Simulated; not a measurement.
Structure data:

```
C O
1.0
     4.42669    0.00000    0.00000
     0.00000    4.42669    0.00000
     0.00000    0.00000    4.80898
C O
2 4
Direct
  0.50000 0.50000 0.50000
  0.00000 0.00000 0.00000
  0.31325 0.68675 0.50000
  0.68675 0.31325 0.50000
  0.18675 0.18675 0.00000
  0.81325 0.81325 0.00000
```

Interpret the file: composition, symmetry and coordination.

Answer. The solid is CO₂. It is primitive tetragonal, space group P4_2/mnm (No. 136). There are 6 atoms in the cell: 2 C, 4 O. C bonds to two O in a linear arrangement at 1.17 Å. O bonds to one C at 1.17 Å. The bonds build separate CO2 groups.

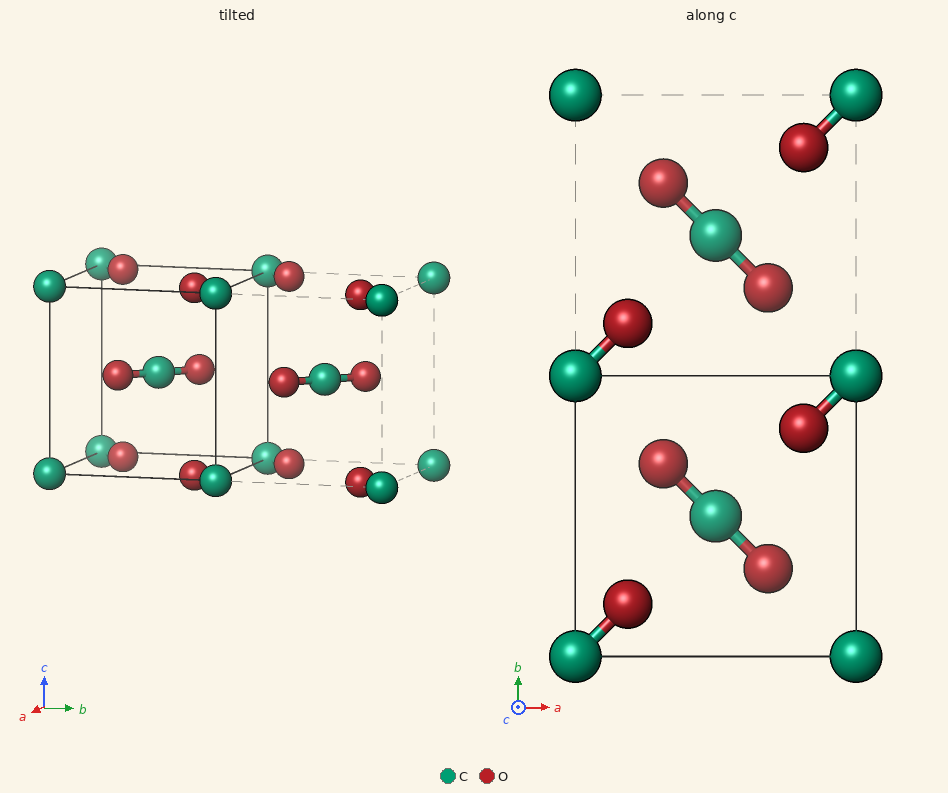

Crystal structure, ball-and-stick style, seen slightly off an axis and along the c axis. Solid lines give the conventional unit cell, repeated here 1×2×1 times.

It goes back to a structure listed in the Materials Project. The final geometry of a relaxation with DFT PBE+D3(BJ), scalar-relativistic, plane waves, PAW is shown.

Timing: a run of the PBE+D3(BJ) cell relaxation behind this (6 atoms in its input) took 28 s of wall time on 2 threads of Arm Neoverse V2, with a peak memory of 0.38 GiB. The host was shared, so the time is rough. The program was a development build.
